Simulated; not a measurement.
## YS: geometry relaxation

System: YS (Fm-3m, 2 atoms in the cell).
Method: DFT PBEsol, scalar-relativistic, plane waves, PAW, no spin polarisation.

The structure derives from an entry of the Crystallography Open Database.

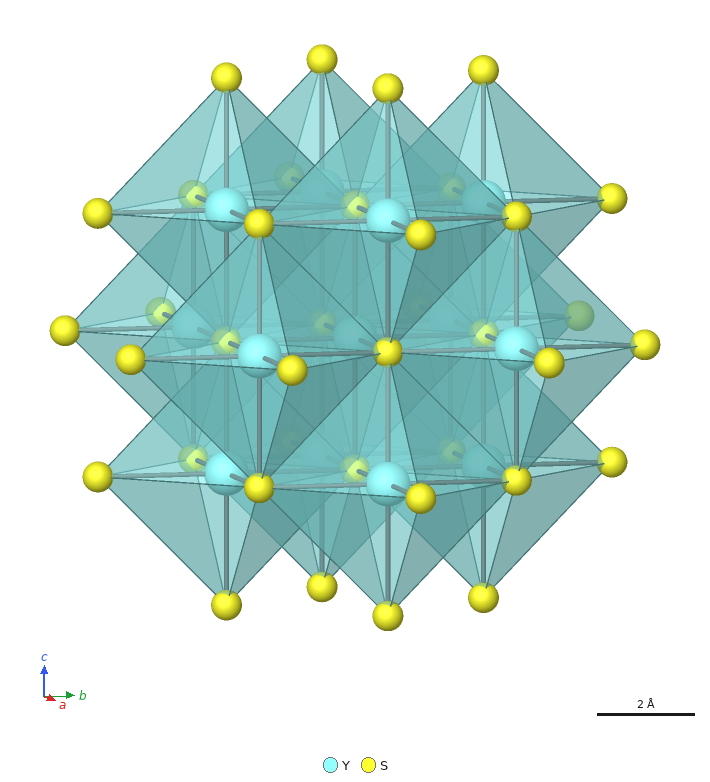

Fig. 1: The structure as given in the input (polyhedral view of the cell 4 times as large as that of the calculation, set on its symmetry axes, seen slightly off an axis; polyhedra are completed across the faces of the cell). An atom can appear more than once, as a periodic image.

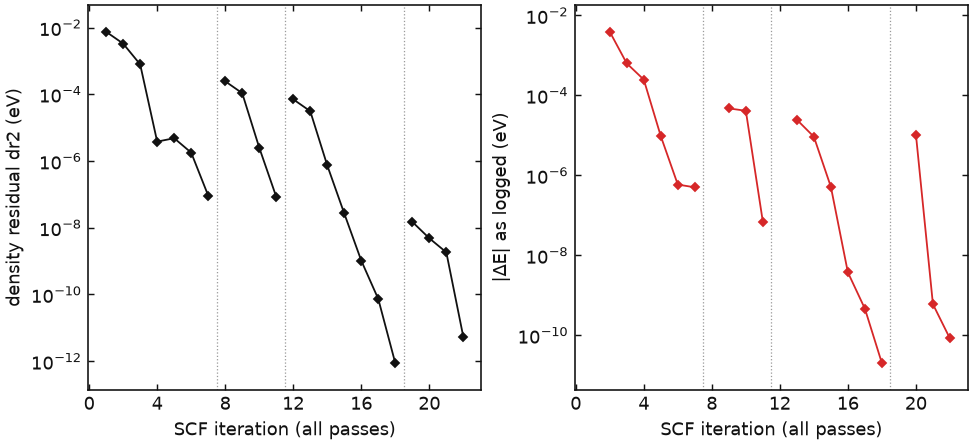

Fig. 2: Convergence of the self-consistent field: density residual dr2 and size of the energy change against the SCF iteration. The dotted lines part the SCF passes of the relaxation: geometry steps, rejected trials and re-solves on a re-selected basis. The passes take 7, 4, 7 and 4 iterations.

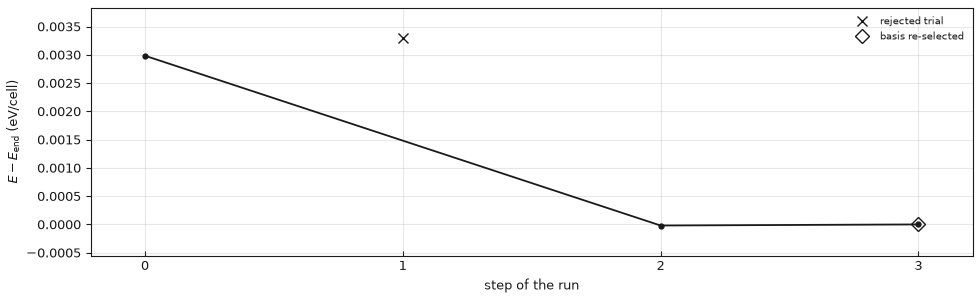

Fig. 3: Progress of the relaxation, step by step (the first geometry is step 0 here and step 1 in the log). No atom moves by more than 0.005 Å relative to the cell. The volume changes by −1.5 %, with a = b = c 5.487 → 5.460 Å (−0.5 %). Among the contacts that change: Y1–S2 2.744 → 2.730 Å. The space group stays Fm-3m (No. 225). Over 2 geometry steps the energy falls by 3.0 meV per cell of the calculation. All forces vanish by symmetry, so only the cell relaxes. The pressure goes from −1.52 to −0.04 GPa. The line search rejected the trial step at point 1 (counted from 0) and went back. A last SCF at the same geometry on a re-selected plane-wave basis shifts the energy by +0.0 meV per cell of the calculation. (Atoms are counted from 1 in the order of the input.)

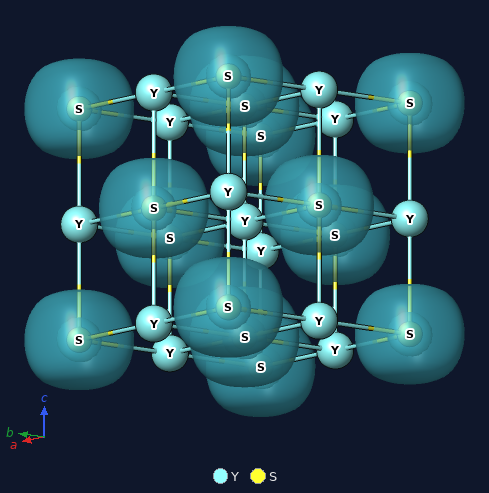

Fig. 4: Isosurface of the electron localisation function at 0.65 (cyan), seen at an oblique angle. Core shells and regions of very low density are left out. Sticks mark near contacts. The outline is the cell set on symmetry axes. Values along some short contacts: Y–S (2.73 Å): the ELF is about 0.20 at the midpoint; a polar contact without a shared pair, in a metal. In a PAW calculation such maps are meaningful between the atoms, not at the nuclei.

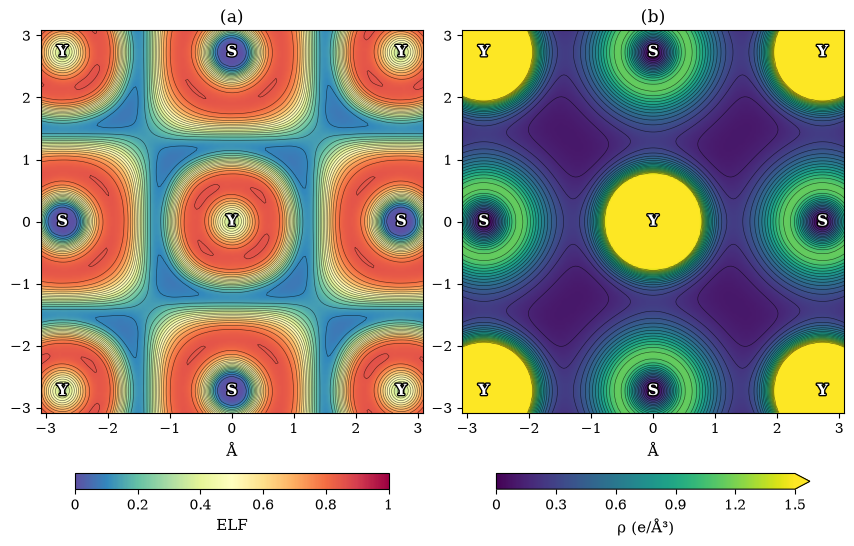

Fig. 5: (a) ELF; (b) valence electron density on the (010) plane of the conventional cell. The section cuts through Y and S sites. Y–S (2.73 Å): ρ is about 0.27 e/Å³ halfway; the ELF is about 0.20 at the midpoint (a polar contact without a shared pair, in a metal). Away from the nuclei the density in this plane falls to 0.1 e/Å³ at its lowest. The strong features right at Y lie inside the PAW spheres (semicore, d or f shells) and say nothing about bonding.

The input that produced these results follows, with the program's output.

### The input
```yaml
crystal:
  lattice:
    - [0.0, 2.74365, 2.74365]
    - [2.74365, 0.0, 2.74365]
    - [2.74365, 2.74365, 0.0]
  atoms:
    - { symbol: "Y", position: [0.5, 0.5, 0.5] }
    - { symbol: S, position: [0.0, 0.0, 0.0] }
basis:
  ecutwfc: 420
kpoints:
  mp_grid: { grid: [14, 14, 14] }
hamiltonian:
  xc: pbesol
scf:
  occupations: { method: gaussian, width: 0.1 }
output:
  forces: true
  stress: true
  eigenvalues: true
  write_density: true
  write_potential: true
  elf: true
  volumetric_format: npy
relax:
  adjacent_minimum: "off"
  f_tol: 0.005
  max_steps: 80
  cell: { stress_tol: 0.05 }
```

Launched with:
```bash
dft run input.yaml --threads 1 --pin off --max-ram 3072MiB --backend cpu --events-out ev --progress --plain --runs-dir out
```

### The program's output
```
Engine: dft, x86_64-unknown-linux-gnu
Pseudopotentials: kind: paw
Pseudopotential: Y, paw, valence charge 11, recommended cutoff 420 eV (normal), Y.paw
Pseudopotential: S, paw, valence charge 6, recommended cutoff 420 eV (normal), S.paw
Functional definition: PBEsol
  exchange = pbesol_x
  correlation = pbesol_c
Crystal: 2 atoms, lattice volume = 41.306 Å³
Basis set: ecut = 420 eV, 869 PW (Γ), exchange–correlation on 54×54×54 points (8 copies of the dense FFT grid, shifted against one another)
Bands: 13, of which v1, the nominal top of the filled ones, is band 9 counted from 1 (8 counted from 0)
Symmetry: 48 space group operations
Space group: Fm-3m (ITA 225), of the structure as read, at distance tolerance 3.5e-5 Å
k-points: 104 of 2744
Non-local potential: Y, projectors of the file, l = 0: 3, l = 1: 2, l = 2: 2, l = 3: 1
Non-local potential: S, projectors of the file, l = 0: 2, l = 1: 2, l = 2: 2
PAW form: soft (Blöchl's): semilocal exchange-correlation on the pseudo side does not see the compensation charge
PAW frozen core: Y, regenerated for the run's functional, and the local potential with it (the file was generated under x = pbe(κ = 0.804, μ = 0.2195149727645171), c = pbe(β = 0.06672455060314922))
PAW frozen core: S, regenerated for the run's functional, and the local potential with it (the file was generated under x = pbe(κ = 0.804, μ = 0.2195149727645171), c = pbe(β = 0.06672455060314922))
PAW one-centre angular grid: Y, 590 points (default); XC on 64 Gauss nodes
PAW one-centre angular grid: S, 110 points (default); XC on 64 Gauss nodes
Initial density: superposition of atomic densities (neutral atoms: chi_scale 0, normalization atom), corrected by the library's trained network
Initial wavefunctions: pseudopotential atomic-orbital guess
Functional: x = pbesol(κ = 0.804, μ = 0.12345679012345678), c = pbesol(β = 0.046)
SCF iter   1: F=—  HF=-4684.261908 eV  |F-HF|=—  |Δ(HF+E_count)|=         —  Δρ=3.56e-3  dr2=7.46e-3  ethr=1.77e-3  ⟨swp⟩=5.5  Hψ=7533  notcnv=0
preconditioner: auto → Kerker (q_TF=auto, 2.353 Å⁻¹)  [metal: Δε(μ)=0.014 eV  Ē_g=9.287 eV  σ=0.100 eV  W_gap=0.08  n_scr=14 (ndim 8)  ℏωp=17.3 eV  f_vac=0.000  D(μ)=1.19/eV (n_scr^D=8)]
SCF iter   2: F=—  HF=-4684.258009 eV  |F-HF|=—  |Δ(HF+E_count)|=   3.90e-3  Δρ=2.26e-3  dr2=3.30e-3  ethr=4.39e-5  ⟨swp⟩=1.8  Hψ=2551  notcnv=0
SCF iter   3: F=—  HF=-4684.257379 eV  |F-HF|=—  |Δ(HF+E_count)|=   6.31e-4  Δρ=1.14e-3  dr2=7.86e-4  ethr=1.94e-5  ⟨swp⟩=2.0  Hψ=1800  notcnv=0
SCF iter   4: F=—  HF=-4684.257131 eV  |F-HF|=—  |Δ(HF+E_count)|=   2.48e-4  Δρ=1.19e-4  dr2=3.81e-6  ethr=4.63e-6  ⟨swp⟩=2.0  Hψ=1771  notcnv=0
SCF iter   5: F=—  HF=-4684.257121 eV  |F-HF|=—  |Δ(HF+E_count)|=   9.55e-6  Δρ=8.06e-5  dr2=4.82e-6  ethr=2.24e-8  ⟨swp⟩=2.0  Hψ=1802  notcnv=0
SCF iter   6: F=—  HF=-4684.257120 eV  |F-HF|=—  |Δ(HF+E_count)|=   5.87e-7  Δρ=4.89e-5  dr2=1.78e-6  ethr=2.24e-8  ⟨swp⟩=1.0  Hψ=1321  notcnv=0
SCF iter   7: F=-4684.257120 eV  HF=-4684.257120 eV  |F-HF|=7.15e-8  |Δ(HF+E_count)|=   5.01e-7  Δρ=1.13e-5  dr2=9.19e-8  ethr=5.88e-10  ⟨swp⟩=7.1  Hψ=8007  notcnv=0
SCF 1 converged in 7 iterations: F = -4684.257120 eV  dr2 = 9.19e-8
  greatest PAW one-centre occupation: 0.992 electrons in one spin orbital (limit 2), on the Y atom at site 0 (counted from 0), in its partial waves of l = 0
relax step   1: F+E_penalty+E_count = -4684.25711983 eV  Δ(F+E_penalty+E_count) = +0.000e0 eV  max|allowed force component| = 1.482e-29 eV/Å  Δτ_max = 0.0000 Å  P = -1.518 GPa  Ω = 41.306 Å³  (7 SCF iters, dr2 threshold 1.00e-7 eV, accepted)
Crystal: 2 atoms, lattice volume = 40.044 Å³
Basis set: ecut = 420 eV, 749 PW (Γ), exchange–correlation on 54×54×54 points (8 copies of the dense FFT grid, shifted against one another)
Initial density: handed on by an earlier stage of this run
Initial wavefunctions: those handed on with the density
iter 1 solved again at ethr=1.27e-6 eV; its pass at ethr=3.10e-3 eV (dr2=2.15e-4 eV) is discarded
SCF iter   1: F=—  HF=-4684.256887 eV  |F-HF|=—  |Δ(HF+E_count)|=         —  Δρ=6.51e-4  dr2=2.45e-4  ethr=1.27e-6  ⟨swp⟩=2.1  Hψ=9393  notcnv=0
preconditioner: auto → Kerker (q_TF=auto, 2.365 Å⁻¹)  [metal: Δε(μ)=0.017 eV  Ē_g=9.490 eV  σ=0.100 eV  W_gap=0.10  n_scr=14 (ndim 8)  ℏωp=17.6 eV  f_vac=0.000  D(μ)=1.15/eV (n_scr^D=8)]
SCF iter   2: F=—  HF=-4684.256840 eV  |F-HF|=—  |Δ(HF+E_count)|=   4.73e-5  Δρ=4.32e-4  dr2=1.08e-4  ethr=1.27e-6  ⟨swp⟩=1.0  Hψ=1352  notcnv=0
SCF iter   3: F=—  HF=-4684.256799 eV  |F-HF|=—  |Δ(HF+E_count)|=   4.12e-5  Δρ=7.05e-5  dr2=2.52e-6  ethr=6.34e-7  ⟨swp⟩=2.8  Hψ=2182  notcnv=0
SCF iter   4: F=-4684.256799 eV  HF=-4684.256799 eV  |F-HF|=4.26e-8  |Δ(HF+E_count)|=   6.92e-8  Δρ=1.29e-5  dr2=8.48e-8  ethr=1.18e-9  ⟨swp⟩=6.4  Hψ=8513  notcnv=0
SCF 2 converged in 4 iterations: F = -4684.256799 eV  dr2 = 8.48e-8
relax step   2: F+E_penalty+E_count = -4684.25679880 eV  Δ(F+E_penalty+E_count) = +3.210e-4 eV  max|allowed force component| = 5.239e-30 eV/Å  Δτ_max = 0.0000 Å  P = +1.699 GPa  Ω = 40.044 Å³  energy of the carried Pulay correction = +4.078e-5 eV  (4 SCF iters, dr2 threshold 2.00e-7 eV, rejected (line search))
Crystal: 2 atoms, lattice volume = 40.701 Å³
Basis set: ecut = 420 eV, 821 PW (Γ), exchange–correlation on 54×54×54 points (8 copies of the dense FFT grid, shifted against one another)
iter 1 solved again at ethr=3.81e-7 eV; its pass at ethr=3.10e-3 eV (dr2=6.48e-5 eV) is discarded
SCF iter   1: F=—  HF=-4684.260157 eV  |F-HF|=—  |Δ(HF+E_count)|=         —  Δρ=3.47e-4  dr2=7.06e-5  ethr=3.81e-7  ⟨swp⟩=2.0  Hψ=9041  notcnv=0
preconditioner: auto → Kerker (q_TF=auto, 2.359 Å⁻¹)  [metal: Δε(μ)=0.018 eV  Ē_g=9.418 eV  σ=0.100 eV  W_gap=0.10  n_scr=14 (ndim 8)  ℏωp=17.5 eV  f_vac=0.000  D(μ)=1.17/eV (n_scr^D=8)]
SCF iter   2: F=—  HF=-4684.260132 eV  |F-HF|=—  |Δ(HF+E_count)|=   2.46e-5  Δρ=2.30e-4  dr2=3.11e-5  ethr=3.81e-7  ⟨swp⟩=1.0  Hψ=1352  notcnv=0
SCF iter   3: F=—  HF=-4684.260123 eV  |F-HF|=—  |Δ(HF+E_count)|=   9.24e-6  Δρ=3.78e-5  dr2=7.38e-7  ethr=1.83e-7  ⟨swp⟩=2.8  Hψ=2184  notcnv=0
SCF iter   4: F=—  HF=-4684.260123 eV  |F-HF|=—  |Δ(HF+E_count)|=   5.15e-7  Δρ=7.02e-6  dr2=2.67e-8  ethr=4.34e-9  ⟨swp⟩=2.6  Hψ=2250  notcnv=0
SCF iter   5: F=—  HF=-4684.260123 eV  |F-HF|=—  |Δ(HF+E_count)|=   3.73e-9  Δρ=1.91e-6  dr2=1.03e-9  ethr=1.57e-10  ⟨swp⟩=2.5  Hψ=2135  notcnv=0
SCF iter   6: F=—  HF=-4684.260123 eV  |F-HF|=—  |Δ(HF+E_count)|=  4.61e-10  Δρ=4.73e-7  dr2=7.30e-11  ethr=6.03e-12  ⟨swp⟩=2.3  Hψ=2113  notcnv=0
SCF iter   7: F=-4684.260123 eV  HF=-4684.260123 eV  |F-HF|=9.09e-13  |Δ(HF+E_count)|=  2.00e-11  Δρ=6.24e-8  dr2=8.73e-13  ethr=1.00e-12  ⟨swp⟩=5.0  Hψ=5061  notcnv=0
SCF 3 converged in 7 iterations: F = -4684.260123 eV  dr2 = 8.73e-13
relax step   3: F+E_penalty+E_count = -4684.26012328 eV  Δ(F+E_penalty+E_count) = -3.003e-3 eV  max|allowed force component| = 8.020e-30 eV/Å  Δτ_max = 0.0000 Å  P = -0.042 GPa  Ω = 40.701 Å³  energy of the carried Pulay correction = +1.940e-5 eV  (7 SCF iters, accepted)
Initial wavefunctions: pseudopotential atomic-orbital guess (no wavefunctions were taken with the density)
iter 1 solved again at ethr=2.47e-6 eV; its pass at ethr=3.10e-3 eV (dr2=4.20e-4 eV) is discarded
SCF iter   1: F=—  HF=-4684.260114 eV  |F-HF|=—  |Δ(HF+E_count)|=         —  Δρ=7.06e-6  dr2=1.50e-8  ethr=2.47e-6  ⟨swp⟩=2.2  Hψ=10645  notcnv=0
eigensolver tolerance schedule: the retry pair's looser diagonalisation over-reported the residual by 28096.23 of it (diagonalisation noise at an unbounded share of the residual, at the tolerance the schedule requests for it); recorded, not acted on — ethr = c·dr2/N_el stays at c = 1.0e-1
preconditioner: auto → Kerker (q_TF=auto, 2.359 Å⁻¹)  [metal: Δε(μ)=0.018 eV  Ē_g=9.415 eV  σ=0.100 eV  W_gap=0.10  n_scr=14 (ndim 8)  ℏωp=17.5 eV  f_vac=0.000  D(μ)=1.17/eV (n_scr^D=8)]
SCF iter   2: F=—  HF=-4684.260104 eV  |F-HF|=—  |Δ(HF+E_count)|=   1.05e-5  Δρ=3.82e-6  dr2=4.83e-9  ethr=8.80e-11  ⟨swp⟩=3.1  Hψ=2871  notcnv=0
SCF iter   3: F=—  HF=-4684.260104 eV  |F-HF|=—  |Δ(HF+E_count)|=  5.97e-10  Δρ=2.63e-6  dr2=1.83e-9  ethr=2.84e-11  ⟨swp⟩=1.0  Hψ=1352  notcnv=0
SCF iter   4: F=-4684.260104 eV  HF=-4684.260104 eV  |F-HF|=4.55e-12  |Δ(HF+E_count)|=  8.28e-11  Δρ=2.68e-7  dr2=5.35e-12  ethr=1.00e-12  ⟨swp⟩=4.4  Hψ=6268  notcnv=0
SCF 4 converged in 4 iterations: F = -4684.260104 eV  dr2 = 5.35e-12
relax step   4: F+E_penalty+E_count = -4684.26010366 eV  Δ(F+E_penalty+E_count) = +1.962e-5 eV  max|allowed force component| = 4.142e-30 eV/Å  Δτ_max = 0.0000 Å  P = -0.042 GPa  Ω = 40.701 Å³  stress off target by 4.15e-2 GPa  SCF on the basis re-selected at this cell (its energy is not comparable with the rows above)  (4 SCF iters)
basis re-selected at this cell: Δ(F+E_penalty+E_count) = +1.962e-5 eV, ΔP = +0.000 GPa vs the last step (what re-selecting the basis moved, of the pressure what is left beyond the Pulay correction that the steps carried, after the strain that the cell walked since its last selection, with what the two solves' SCF thresholds leave and, on support functions, any second-order correction that the steps lacked; it is no measure of the basis error at this ecutwfc). This SCF's stress stands 4.15e-2 GPa from its target on what of the cell is left free (relax.cell.stress_tol is 5.00e-2 GPa) and its largest allowed force component is 4.14e-30 eV/Å (relax.f_tol is 5.00e-3 eV/Å): within both
SCF converged after 4 iterations
Free energy (F): -4684.260104 eV
Harris-Foulkes:  -4684.260104 eV  (|F-HF|=4.55e-12)
Internal energy: -4684.254254 eV  (E = F + TS)
E sigma→0 (E₀):  -4684.257179 eV
Entropy (-TS):   -0.005849 eV (-2.925 meV/atom)
Fermi energy:    12.507464 eV
--- Per-component energies (eV) ---
  E_band       = -74.101686
  E_kinetic    = 417.132758
  E_local      = -606.008506  (includes V_loc(G=0)·N_el)
  E_nonlocal   = 79.625763
  E_hartree    = 192.275693
  E_xc         = -270.948763
  E_vxc        = -289.745149  (∫ρ·V_xc dr)
  E_paw        = -3357.741789  (= ΣΔE_a)
  E_vpaw       = -59.657932  (= ΣTr[D̂ρ^β])
  E_aug_tail   = 0.000004  (compensation charges beyond the density's cutoff)
  E_ewald      = -1138.800136
  E_core_change = 0.210722  (= ΣΔE_core)
  E_smearing   = -0.005849  (= −TS)
  E_closure    = 0.000000  (closes the sum)
  Σ components = -4684.260104   (vs F -4684.260104, Δ=0.00e0)
--- Forces (eV/Å), atoms counted from 1 ---
  atom   1  Y      0.00000000    -0.00000000    -0.00000000
  atom   2  S      0.00000000     0.00000000     0.00000000
  max |Σ_I F_I| component: 1.06e-29 eV/Å
--- Stress (GPa, compression-positive) ---
       -0.041512      -0.000000      -0.000000
       -0.000000      -0.041512       0.000000
       -0.000000      -0.000000      -0.041512
  P = ⅓ Tr σ = -0.0415 GPa (-0.415 kbar)
--- Band table (eV; the first three rows and the last of 104) ---
  k-point 0: bands = ["-30.6646", "-10.6320", "-10.6320", "-10.6320", "-2.6124", "9.1343", "9.1343", "9.1343", "12.3053", "12.3053", "12.3053", "13.1627", "13.1627"]
  k-point 1: bands = ["-30.6630", "-10.6577", "-10.6337", "-10.6337", "-2.5506", "8.8211", "8.9710", "8.9710", "12.3784", "12.4151", "12.4151", "13.4133", "13.4133"]
  k-point 2: bands = ["-30.6585", "-10.7286", "-10.6386", "-10.6386", "-2.3756", "8.1064", "8.5903", "8.5903", "12.5086", "12.7084", "12.7084", "14.0849", "14.0849"]
  k-point 103: bands = ["-30.6219", "-10.8957", "-10.8493", "-10.8004", "-1.6928", "7.0882", "7.1987", "7.4214", "12.7176", "14.0269", "15.3145", "16.0647", "16.4560"]
--- Relaxed structure (3 steps of the walk, 2 accepted, 1 SCFs on fresh bases) ---
  F+E_penalty+E_count = -4684.26010366 eV   max|allowed force component| = 4.142e-30 eV/Å   (the final SCF, on the basis selected at the relaxed cell)
  cell:  # Å, volume = 40.7009 Å³
    - [6.369215041119487e-35, 2.730179304887281, 2.730179304887281]
    - [2.730179304887281, 1.1464587074015077e-34, 2.730179304887281]
    - [2.730179304887281, 2.730179304887281, 2.5476860164477947e-35]
  atoms:
    - { symbol: Y, position: [0.5, 0.5, 0.5] }
    - { symbol: S, position: [1.3300584079040248e-47, -1.3300584079040248e-47, -1.7290759302752324e-47] }
```

### Trajectory as extended XYZ (Å, eV, eV/Å), 4 frames, from step=1 to step=4
```
2
Lattice="0.0000 2.7437 2.7437 2.7437 0.0000 2.7437 2.7437 2.7437 0.0000" Properties=species:S:1:pos:R:3:forces:R:3 step=1 energy=-4684.25712 pressure_GPa=-1.52
Y     2.7437    2.7437    2.7437    0.0000   0.0000   0.0000
S     0.0000    0.0000    0.0000    0.0000   0.0000   0.0000
2
Lattice="0.0000 2.7154 2.7154 2.7154 0.0000 2.7154 2.7154 2.7154 0.0000" Properties=species:S:1:pos:R:3:forces:R:3 step=2 energy=-4684.25680 pressure_GPa=1.70 accepted=F
Y     2.7154    2.7154    2.7154    0.0000   0.0000   0.0000
S     0.0000    0.0000    0.0000    0.0000   0.0000   0.0000
2
Lattice="0.0000 2.7302 2.7302 2.7302 0.0000 2.7302 2.7302 2.7302 0.0000" Properties=species:S:1:pos:R:3:forces:R:3 step=3 energy=-4684.26012 pressure_GPa=-0.04
Y     2.7302    2.7302    2.7302    0.0000   0.0000   0.0000
S     0.0000    0.0000    0.0000    0.0000   0.0000   0.0000
2
Lattice="0.0000 2.7302 2.7302 2.7302 0.0000 2.7302 2.7302 2.7302 0.0000" Properties=species:S:1:pos:R:3:forces:R:3 step=4 energy=-4684.26010 pressure_GPa=-0.04
Y     2.7302    2.7302    2.7302    0.0000   0.0000   0.0000
S     0.0000    0.0000    0.0000    0.0000   0.0000   0.0000
```

### Summary

| quantity | value |
| --- | --- |
| outcome | converged |
| space group (tolerance 0.01 Å) | Fm-3m (225) |
| electrons treated | 17 |
| free energy | −4684.2601 eV |
| Fermi energy | 12.507 eV |
| gap on the k-point mesh | none (metallic) |
| pressure | −0.04 GPa |
| final volume | 40.70 Å³ |
| largest force (length of the vector) at the end | under 0.001 eV/Å |
| final cell | a = 3.861 Å, b = 3.861 Å, c = 3.861 Å, α = 60.00°, β = 60.00°, γ = 60.00° |
| hardware | 1 thread of Intel Xeon (Granite Rapids), 16 GiB of memory available, shared host |
| wall time | 6.6 s |
| peak memory | 0.41 GiB |

### Remarks

The cell holds an odd number of electrons but the run has no spin polarisation.
